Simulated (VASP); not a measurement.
**Two runs on Si**

System: Si (Fd-3m, 2 atoms in the cell).
Method of the first run: Kohn-Sham DFT of a periodic cell, LDA, VASP PAW LDA potentials, recommended, no spin polarisation (VASP 6.6.1).

The structure derives from a Materials Project entry. 

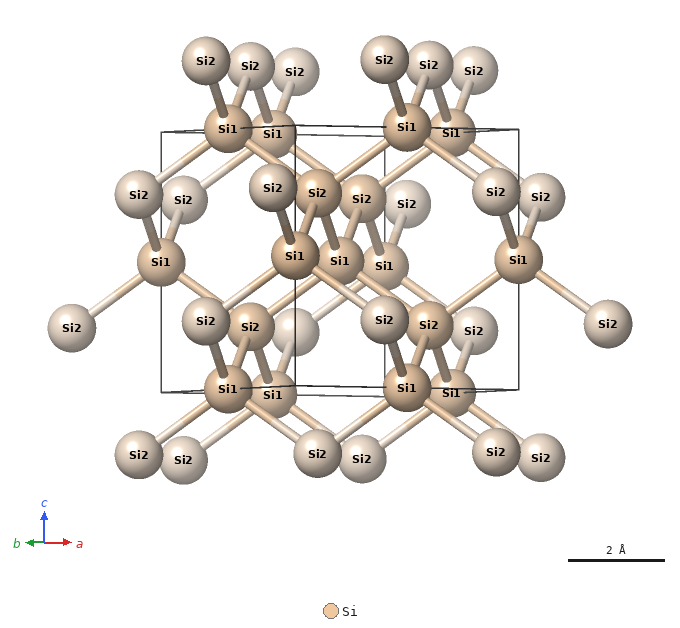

**Figure 1.** The structure (ball-and-stick view of the cell 4 times as large as that of the calculation, set on its symmetry axes, seen at an oblique angle; neighbours outside the cell are drawn fainter; atoms are numbered from 1 in the order of the input). An atom can appear more than once, as a periodic image. Near neighbours in the periodic cell (some may lie outside the picture): Si has 4 Si at 2.36 Å.

INCAR, the first run:
```
SYSTEM = Si
PREC     = Accurate       ! precision mode
ENCUT    = 650            ! plane-wave cutoff, eV
EDIFF    = 1E-7           ! SCF threshold, eV
ISMEAR   = 0              ! smearing method
SIGMA    = 0.05           ! smearing width, eV
LREAL    = .FALSE.        ! projectors in reciprocal space
LASPH    = .TRUE.         ! aspherical terms in the spheres
NELM     = 120            ! most SCF steps
ALGO     = Normal         ! electronic algorithm
ISIF     = 2              ! what is computed and relaxed
LWAVE    = .FALSE.        ! write WAVECAR
LCHARG   = .FALSE.        ! write CHGCAR
NBANDS   = 22             ! bands
```

KPOINTS, the first run:
```
regular mesh
0
G
  13 13 13
  0 0 0
```

POSCAR, the first run:
```
Si
1.0
    0.0000000000      2.7218511865      2.7218511865
    2.7218511865      0.0000000000      2.7218511865
    2.7218511865      2.7218511865      0.0000000000
Si
2
Direct
    0.5000000000      0.5000000000      0.5000000000
    0.7500000000      0.7500000000      0.7500000000
```

Launched with:
```bash
cat potpaw_LDA.64/Si/POTCAR > POTCAR
mpirun -np 1 vasp_std > vasp.out
```

Hardware: 1 thread of Intel Xeon @ 2.50GHz (Skylake/Cascade Lake), 96 GiB of memory available, shared host.

OSZICAR and lines of OUTCAR (the first run):
```
N       E                     dE             d eps       ncg     rms          rms(c)
DAV:   1     0.115450344052E+02    0.11545E+02   -0.34326E+03  3696   0.354E+02
DAV:   2    -0.114853584936E+02   -0.23030E+02   -0.22204E+02  4682   0.707E+01
DAV:   3    -0.121667918595E+02   -0.68143E+00   -0.67704E+00  4784   0.922E+00
DAV:   4    -0.121702301550E+02   -0.34383E-02   -0.34379E-02  4268   0.765E-01
DAV:   5    -0.121702471439E+02   -0.16989E-04   -0.16989E-04  4736   0.569E-02    0.495E+00
DAV:   6    -0.119946541936E+02    0.17559E+00   -0.66054E-02  4382   0.623E-01    0.296E+00
DAV:   7    -0.119141702603E+02    0.80484E-01   -0.12338E-01  4622   0.878E-01    0.193E-01
DAV:   8    -0.119142482005E+02   -0.77940E-04   -0.50932E-03  4230   0.229E-01    0.958E-02
DAV:   9    -0.119142326499E+02    0.15551E-04   -0.70884E-05  4758   0.281E-02    0.532E-02
DAV:  10    -0.119142341931E+02   -0.15432E-05   -0.61329E-06  4372   0.861E-03    0.111E-02
DAV:  11    -0.119142332318E+02    0.96133E-06   -0.34132E-06  4504   0.443E-03    0.297E-03
DAV:  12    -0.119142332420E+02   -0.10171E-07   -0.97708E-08  4378   0.102E-03
   1 F= -.11914233E+02 E0= -.11914233E+02  d E =-.226286E-12
[... from OUTCAR:]
  free energy    TOTEN  =       -11.91423324 eV
  energy without entropy =      -11.91423324  energy(sigma->0) =      -11.91423324
 E-fermi :   5.9829     XC(G=0):  -9.5788     alpha+bet :-12.0014
  free  energy   TOTEN  =       -11.9142332420 eV
  energy  without entropy=      -11.9142332420  energy(sigma->0) =      -11.91423324
```

The second run used a changed input.

The two runs side by side:

| quantity | the first run | the second run |
| --- | --- | --- |
| outcome | converged | converged |
| free energy per atom (eV) | −5.9571 | −5.9568 |
| gap on the mesh (eV) | 0.51 | 0.51 |
| pressure (GPa) | −2.07 | −2.08 |
| largest force (eV/Å) | 0.000 | 0.000 |
| SCF iterations | 12 | 12 |
| irreducible k-points | 84 | 84 |
| plane waves at Γ | 1542 | 748 |

What was changed in the input?

The change (lines with − go, lines with + come):
```diff
-ENCUT    = 650            ! plane-wave cutoff, eV
+ENCUT    = 400            ! plane-wave cutoff, eV
```

The free energy of the second run is 0.35 meV per atom higher, which measures how much it depends on this numerical setting. More plane waves can only lower the energy of a fixed Hamiltonian, so the higher cutoff gives the lower value. The number of SCF iterations is the same. The plane waves at Γ go from 1542.0 to 748.0.

OSZICAR and lines of OUTCAR (the second run):
```
N       E                     dE             d eps       ncg     rms          rms(c)
DAV:   1     0.702554744767E+01    0.70255E+01   -0.25095E+03  3696   0.237E+02
DAV:   2    -0.117097379740E+02   -0.18735E+02   -0.18127E+02  4802   0.587E+01
DAV:   3    -0.121674280541E+02   -0.45769E+00   -0.45537E+00  4690   0.722E+00
DAV:   4    -0.121694498387E+02   -0.20218E-02   -0.20216E-02  4262   0.585E-01
DAV:   5    -0.121694593206E+02   -0.94819E-05   -0.94819E-05  4734   0.391E-02    0.495E+00
DAV:   6    -0.119939307315E+02    0.17553E+00   -0.66031E-02  4380   0.622E-01    0.295E+00
DAV:   7    -0.119134683447E+02    0.80462E-01   -0.12328E-01  4560   0.877E-01    0.194E-01
DAV:   8    -0.119135429505E+02   -0.74606E-04   -0.50569E-03  4212   0.226E-01    0.959E-02
DAV:   9    -0.119135275245E+02    0.15426E-04   -0.69499E-05  4710   0.271E-02    0.533E-02
DAV:  10    -0.119135289799E+02   -0.14554E-05   -0.57499E-06  4364   0.826E-03    0.108E-02
DAV:  11    -0.119135280531E+02    0.92673E-06   -0.32983E-06  4482   0.434E-03    0.299E-03
DAV:  12    -0.119135280633E+02   -0.10157E-07   -0.94592E-08  4382   0.100E-03
   1 F= -.11913528E+02 E0= -.11913528E+02  d E =-.314290E-12
[... from OUTCAR:]
  free energy    TOTEN  =       -11.91352806 eV
  energy without entropy =      -11.91352806  energy(sigma->0) =      -11.91352806
 E-fermi :   5.9852     XC(G=0):  -9.5788     alpha+bet :-12.0014
  free  energy   TOTEN  =       -11.9135280633 eV
  energy  without entropy=      -11.9135280633  energy(sigma->0) =      -11.91352806
```

For the second run: The settings depart from the standard set-up of this series, which can bear on the numbers. The mesh needn't hold the band edges, so the true gap of this method can differ.

Run times: of two timed runs behind this (LDA single point; inputs of 2 atoms), the shorter took 44 s of wall time and the longer 49 s, on one MPI rank of Intel Xeon Platinum 8259CL (Skylake/Cascade Lake). The machines were shared, so the times are rough.
